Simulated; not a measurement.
# Single-point calculation, with input and output: Cu (part 1 of 2)

System: Cu (slab, 5 atoms in the cell).
Method: DFT PBEsol, scalar-relativistic, plane waves, PAW, spin-polarised.

The structure derives from a Materials Project entry. It belongs to a series of runs on one base structure; here: spin: collinear. Figures and captions count atoms from 1; the log counts them from 0 in places.

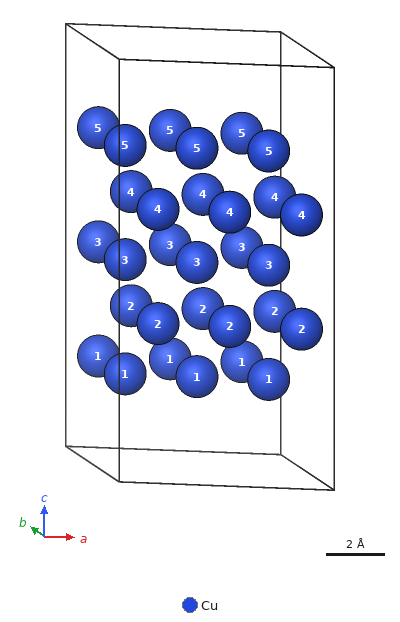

*The input geometry (spheres-only view of the 3 × 2 repeat of the cell, with the vacuum cut short, seen slightly off an axis; atoms are numbered from 1 in the order of the input).*

**Key numbers**

| quantity | value |
| --- | --- |
| outcome | converged |
| electrons treated | 95 |
| free energy | −32942.7230 eV |
| work function, top face | 5.00 eV |
| work function, bottom face | 5.00 eV |
| Fermi energy | 5.016 eV |
| gap on the k-point mesh | none (metallic) |
| net moment of the cell | 0.00 μB |
| integrated absolute moment | 0.00 μB |
| work function (upper face) | 5.00 eV |
| largest force (length of the vector) | 0.089 eV/Å |
| hardware | 1 thread of Intel Xeon @ 2.50GHz (Skylake/Cascade Lake), 32 GiB of memory available, shared host |
| wall time | 81 s |
| peak memory | 0.59 GiB |

**Notes**

The program warns: starting moments were lost or changed; the exchange-correlation potential is rough where the density is thin.

**Input file**
```yaml
crystal:
  lattice:
    - [2.5205910252, 0.0, 0.0]
    - [-1.2602955126, 2.1828958604, 0.0]
    - [0.0, 0.0, 23.2330465351]
  atoms:
    - { symbol: Cu, position: [0.3333333333, 0.6666666667, 0.3228160366], spin: 1.0 }
    - { symbol: Cu, position: [0.6666666667, 0.3333333333, 0.4114080183] }
    - { symbol: Cu, position: [0.3333333333, 0.6666666667, 0.5] }
    - { symbol: Cu, position: [0.6666666667, 0.3333333333, 0.5885919817] }
    - { symbol: Cu, position: [0.3333333333, 0.6666666667, 0.6771839634], spin: 1.0 }
basis:
  ecutwfc: 420
kpoints:
  mp_grid: { grid: [15, 15, 1] }
hamiltonian:
  xc: pbesol
scf:
  occupations: { method: gaussian, width: 0.1 }
output:
  forces: true
  stress: true
  eigenvalues: true
  populations: true
  write_density: true
  write_potential: true
  elf: true
  volumetric_format: npy
magnetization:
  spin_polarized: true
efield:
  axis: 3
  dipole_correction: true
  ramp_width: 0.04
```

Run as:
```bash
dft run input.yaml --threads 1 --pin off --max-ram 2560MiB --backend cpu --events-out ev --progress --plain --runs-dir out
```

**The program's output**
```
Engine: dft, x86_64-unknown-linux-gnu
Pseudopotentials: kind: paw
Pseudopotential: Cu, paw, valence charge 19, recommended cutoff 420 eV (normal), Cu.paw
Functional definition: PBEsol
  exchange = pbesol_x
  correlation = pbesol_c
Crystal: 5 atoms, lattice volume = 127.833 Å³
Basis set: ecut = 420 eV, 2519 PW (Γ), exchange–correlation on 36×36×320 points (8 copies of the dense FFT grid, shifted against one another)
Bands: 59, of which v1, the nominal top of the filled ones, is band 48 counted from 1 (47 counted from 0)
Symmetry: 6 space group operations
k-points: 27 of 225 (time reversal used)
Non-local potential: Cu, projectors of the file, l = 0: 3, l = 1: 2, l = 2: 3, l = 3: 1
PAW form: soft (Blöchl's): semilocal exchange-correlation on the pseudo side does not see the compensation charge
PAW frozen core: Cu, regenerated for the run's functional, and the local potential with it (the file was generated under x = pbe(κ = 0.804, μ = 0.2195149727645171), c = pbe(β = 0.06672455060314922))
PAW one-centre angular grid: Cu, 590 points (default); XC on 64 Gauss nodes
Initial density: superposition of atomic densities (neutral atoms: chi_scale 0, normalization atom)
Starting moments: Σ|m| = 2 μB on 2 of 5 sites
Initial wavefunctions: pseudopotential atomic-orbital guess
Functional: x = pbesol(κ = 0.804, μ = 0.12345679012345678), c = pbesol(β = 0.046)
SCF iter   1: F=—  HF=-32947.543295 eV  |F-HF|=—  |Δ(HF+E_count)|=         —  Δρ=1.26e-1 (↑1.26e-1 ↓7.59e-2)  dr2=2.89e1  dr2_m=1.90e0  M=0.489 μB ∫|m|=0.710 μB  β_m=0.30  ethr=3.10e-3  p=0.000 e·Å  D=1.43e-13 V/Å  ΔV_dip=-0.00 eV  dr2_dipole=7.09e-9  V_vac-E_F(+/−)=4.40/4.40 eV  ⟨swp⟩=8.5  Hψ=14103  notcnv=0  defer=53
efield: sawtooth ramp at fractional position 0.9800 (placed from the atoms, in the widest stretch of the axis that holds none; the zero of the levels goes with the place), width 0.0400; the density the first Hamiltonian is built on has a dipole p = 0.000 e·Å; the dipole correction subtracts the counter field D = 1.43e-13 V/Å, which shifts the + side's vacuum level by -0.00 eV against the − side's; the planar-averaged density in the ramp window peaks in size at 2.3e-5 e/Å³
preconditioner: auto → LDOS  [metal: Δε(μ)=0.011 eV  Ē_g=8.811 eV  σ=0.100 eV  W_gap=0.06  n_scr=18 (ndim 8)  ℏωp=24.4 eV  f_vac=0.521  D(μ)=2.53/eV (n_scr^D=14)]
spin=Collinear: LDOS preconditioning applied to the charge; magnetization (m = ρ↑ − ρ↓) channel mixes plain (no charge-response kernel on spin).
SCF iter   2: F=—  HF=-32943.058173 eV  |F-HF|=—  |Δ(HF+E_count)|=    4.49e0  Δρ=4.65e-2 (↑4.65e-2 ↓4.38e-2)  dr2=6.24e-1  dr2_m=2.06e0  M=0.101 μB ∫|m|=0.313 μB  β_m=0.30  ethr=3.10e-3  p=-0.000 e·Å  D=-6.69e-5 V/Å  ΔV_dip=0.00 eV  dr2_dipole=8.36e-7  V_vac-E_F(+/−)=4.54/4.54 eV  ⟨swp⟩=3.0  Hψ=8207  notcnv=0  defer=221  κ⁻¹=1.0e0(r=1)
SCF iter   3: F=—  HF=-32942.722046 eV  |F-HF|=—  |Δ(HF+E_count)|=   3.36e-1  Δρ=3.76e-2 (↑3.76e-2 ↓2.91e-2)  dr2=7.14e-1  dr2_m=1.13e0  M=0.075 μB ∫|m|=0.253 μB  β_m=0.30  ethr=6.57e-4  p=-0.000 e·Å  D=-4.71e-5 V/Å  ΔV_dip=0.00 eV  dr2_dipole=3.42e-7  V_vac-E_F(+/−)=4.47/4.47 eV  ⟨swp⟩=2.2  Hψ=6563  notcnv=0  defer=236  κ⁻¹=1.9e-2(r=2)
SCF iter   4: F=—  HF=-32942.704788 eV  |F-HF|=—  |Δ(HF+E_count)|=   1.73e-2  Δρ=2.87e-2 (↑2.87e-2 ↓1.98e-2)  dr2=3.53e-1  dr2_m=6.29e-1  M=0.056 μB ∫|m|=0.201 μB  β_m=0.30  ethr=6.57e-4  p=-0.000 e·Å  D=-4.16e-5 V/Å  ΔV_dip=0.00 eV  dr2_dipole=2.66e-7  V_vac-E_F(+/−)=4.48/4.48 eV  ⟨swp⟩=1.5  Hψ=3401  notcnv=0  defer=236  κ⁻¹=2.6e-4(r=3)
SCF iter   5: F=—  HF=-32942.679559 eV  |F-HF|=—  |Δ(HF+E_count)|=   2.52e-2  Δρ=1.91e-2 (↑1.91e-2 ↓1.65e-2)  dr2=9.11e-2  dr2_m=3.60e-1  M=0.039 μB ∫|m|=0.152 μB  β_m=0.30  ethr=3.71e-4  p=-0.000 e·Å  D=-3.18e-5 V/Å  ΔV_dip=0.00 eV  dr2_dipole=1.14e-7  V_vac-E_F(+/−)=4.55/4.55 eV  ⟨swp⟩=2.0  Hψ=3788  notcnv=0  defer=236  κ⁻¹=1.4e-4(r=4)
SCF iter   6: F=—  HF=-32942.696824 eV  |F-HF|=—  |Δ(HF+E_count)|=   1.73e-2  Δρ=1.44e-2 (↑1.21e-2 ↓1.44e-2)  dr2=9.29e-3  dr2_m=2.05e-1  M=0.028 μB ∫|m|=0.115 μB  β_m=0.32  ethr=9.59e-5  p=-0.000 e·Å  D=-1.28e-5 V/Å  ΔV_dip=0.00 eV  dr2_dipole=4.95e-9  V_vac-E_F(+/−)=4.80/4.80 eV  ⟨swp⟩=2.3  Hψ=4622  notcnv=0  defer=236
Mixer restart at iter 6: flushing history
spin-set hold released at iteration 6 (site moments contracting): the magnetisation degrees of freedom join the quasi-Newton model from the next iteration; the mixer history was flushed
SCF iter   7: F=—  HF=-32942.708477 eV  |F-HF|=—  |Δ(HF+E_count)|=   1.17e-2  Δρ=9.74e-3 (↑9.74e-3 ↓9.49e-3)  dr2=2.21e-3  dr2_m=1.08e-1  M=0.020 μB ∫|m|=0.092 μB  β_m=0.65  ethr=9.78e-6  p=-0.000 e·Å  D=-1.10e-5 V/Å  ΔV_dip=0.00 eV  dr2_dipole=3.72e-9  V_vac-E_F(+/−)=4.83/4.83 eV  ⟨swp⟩=2.0  Hψ=4446  notcnv=0  defer=236
density mixer auto → msr1: a metal under ldos (density of states about μ 0.72 of a free-electron gas's, 18 screened modes)
SCF iter   8: F=—  HF=-32942.751327 eV  |F-HF|=—  |Δ(HF+E_count)|=   4.28e-2  Δρ=7.32e-3 (↑5.84e-3 ↓7.32e-3)  dr2=1.29e-1  dr2_m=8.88e-4  M=-0.001 μB ∫|m|=0.019 μB  β_m=0.45  ethr=2.33e-6  p=-0.000 e·Å  D=-4.30e-6 V/Å  ΔV_dip=0.00 eV  dr2_dipole=1.56e-10  V_vac-E_F(+/−)=4.98/4.98 eV  ⟨swp⟩=3.2  Hψ=7427  notcnv=0  defer=238
SCF iter   9: F=—  HF=-32942.722750 eV  |F-HF|=—  |Δ(HF+E_count)|=   2.86e-2  Δρ=3.07e-4 (↑2.32e-4 ↓3.07e-4)  dr2=2.36e-4  dr2_m=4.95e-5  M=-0.003 μB ∫|m|=0.014 μB  β_m=0.65  ethr=2.33e-6  p=-0.000 e·Å  D=-3.48e-6 V/Å  ΔV_dip=0.00 eV  dr2_dipole=2.21e-10  V_vac-E_F(+/−)=4.95/4.95 eV  ⟨swp⟩=3.0  Hψ=7624  notcnv=0  defer=253
SCF iter  10: F=—  HF=-32942.722953 eV  |F-HF|=—  |Δ(HF+E_count)|=   2.03e-4  Δρ=1.46e-4 (↑1.46e-4 ↓1.18e-4)  dr2=7.79e-5  dr2_m=1.09e-5  M=-0.002 μB ∫|m|=0.007 μB  β_m=0.80  ethr=2.49e-7  p=-0.000 e·Å  D=-2.10e-6 V/Å  ΔV_dip=0.00 eV  dr2_dipole=2.46e-11  V_vac-E_F(+/−)=4.97/4.97 eV  ⟨swp⟩=2.0  Hψ=4487  notcnv=0  defer=259
SCF iter  11: F=—  HF=-32942.723082 eV  |F-HF|=—  |Δ(HF+E_count)|=   1.29e-4  Δρ=3.69e-4 (↑3.50e-4 ↓3.69e-4)  dr2=4.33e-4  dr2_m=1.04e-6  M=-0.001 μB ∫|m|=0.002 μB  β_m=0.54  ethr=8.20e-8  p=-0.000 e·Å  D=-8.00e-7 V/Å  ΔV_dip=0.00 eV  dr2_dipole=9.37e-11  V_vac-E_F(+/−)=4.99/4.99 eV  ⟨swp⟩=2.3  Hψ=5587  notcnv=0  defer=259  recentre
SCF iter  12: F=—  HF=-32942.723008 eV  |F-HF|=—  |Δ(HF+E_count)|=   7.39e-5  Δρ=2.44e-5 (↑2.44e-5 ↓2.32e-5)  dr2=7.78e-6  dr2_m=3.34e-7  M=-0.001 μB ∫|m|=0.001 μB  β_m=0.63  ethr=8.20e-8  p=-0.000 e·Å  D=-6.52e-7 V/Å  ΔV_dip=0.00 eV  dr2_dipole=3.15e-12  V_vac-E_F(+/−)=4.99/4.99 eV  ⟨swp⟩=2.3  Hψ=5600  notcnv=0  defer=259
SCF iter  13: F=—  HF=-32942.723009 eV  |F-HF|=—  |Δ(HF+E_count)|=   7.91e-7  Δρ=2.47e-5 (↑1.81e-5 ↓2.47e-5)  dr2=2.98e-6  dr2_m=6.45e-8  M=-0.000 μB ∫|m|=0.000 μB  β_m=0.63  ethr=8.19e-9  p=-0.000 e·Å  D=-3.36e-7 V/Å  ΔV_dip=0.00 eV  dr2_dipole=1.32e-12  V_vac-E_F(+/−)=4.99/4.99 eV  ⟨swp⟩=2.4  Hψ=4596  notcnv=0  defer=259
SCF iter  14: F=—  HF=-32942.723009 eV  |F-HF|=—  |Δ(HF+E_count)|=   2.85e-7  Δρ=4.09e-6 (↑4.09e-6 ↓3.82e-6)  dr2=1.20e-7  dr2_m=3.78e-9  M=-0.000 μB ∫|m|=0.000 μB  β_m=0.76  ethr=3.13e-9  p=-0.000 e·Å  D=-1.08e-7 V/Å  ΔV_dip=0.00 eV  dr2_dipole=2.86e-15  V_vac-E_F(+/−)=5.00/5.00 eV  ⟨swp⟩=2.1  Hψ=4057  notcnv=0  defer=259
SCF iter  15: F=—  HF=-32942.723009 eV  |F-HF|=—  |Δ(HF+E_count)|=   8.27e-8  Δρ=4.86e-6 (↑4.02e-6 ↓4.86e-6)  dr2=6.15e-8  dr2_m=1.22e-9  M=-0.000 μB ∫|m|=0.000 μB  β_m=0.63  ethr=1.05e-10  p=0.000 e·Å  D=1.61e-8 V/Å  ΔV_dip=-0.00 eV  dr2_dipole=3.62e-12  V_vac-E_F(+/−)=5.00/5.00 eV  ⟨swp⟩=18.4  Hψ=26434  notcnv=0
SCF iter  16: F=—  HF=-32942.723009 eV  |F-HF|=—  |Δ(HF+E_count)|=   5.52e-9  Δρ=2.12e-6 (↑1.88e-6 ↓2.12e-6)  dr2=1.12e-8  dr2_m=3.89e-10  M=0.000 μB ∫|m|=0.000 μB  β_m=0.52  ethr=6.47e-11  p=-0.000 e·Å  D=-4.62e-8 V/Å  ΔV_dip=0.00 eV  dr2_dipole=5.63e-12  V_vac-E_F(+/−)=5.00/5.00 eV  ⟨swp⟩=11.1  Hψ=21635  notcnv=0
SCF iter  17: F=-32942.723009 eV  HF=-32942.723009 eV  |F-HF|=6.91e-10  |Δ(HF+E_count)|=  7.42e-10  Δρ=8.24e-7 (↑8.24e-7 ↓5.27e-7)  dr2=1.83e-9  dr2_m=7.88e-11  M=0.000 μB ∫|m|=0.000 μB  ethr=1.18e-11  p=0.000 e·Å  D=2.07e-8 V/Å  ΔV_dip=-0.00 eV  dr2_dipole=1.92e-12  V_vac-E_F(+/−)=5.00/5.00 eV  ⟨swp⟩=9.6  Hψ=19610  notcnv=0
SCF 1 converged in 17 iterations: F = -32942.723009 eV  dr2 = 1.83e-9
  greatest PAW one-centre occupation: 1.000 electrons in one spin orbital (limit 2), on the Cu atom at site 4 (counted from 0), in its partial waves of l = 0
```

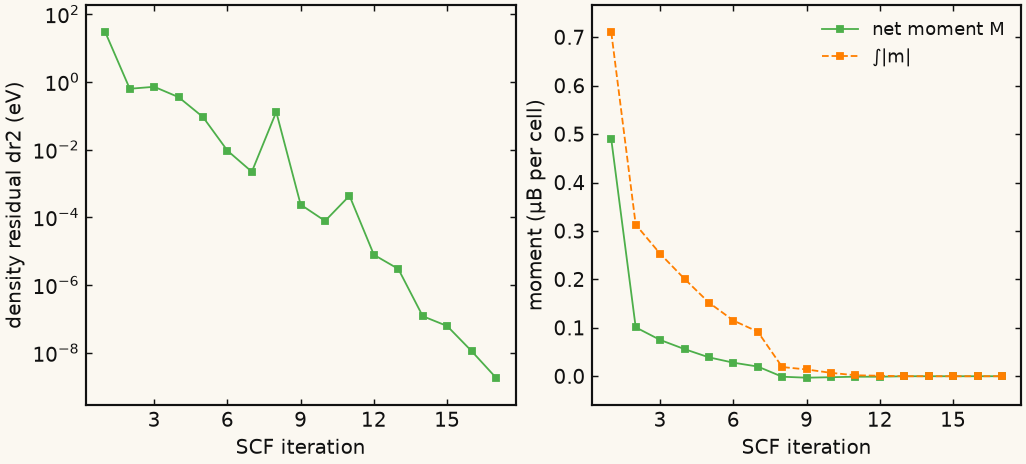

*Convergence of the self-consistent field: density residual dr2 and magnetic moment against the SCF iteration.*

The residual falls unevenly and jumps up by a factor of two or more 2 times on the way down. The net moment goes from 0.5 to 0.0 μB per cell, and ∫|m| falls to zero.
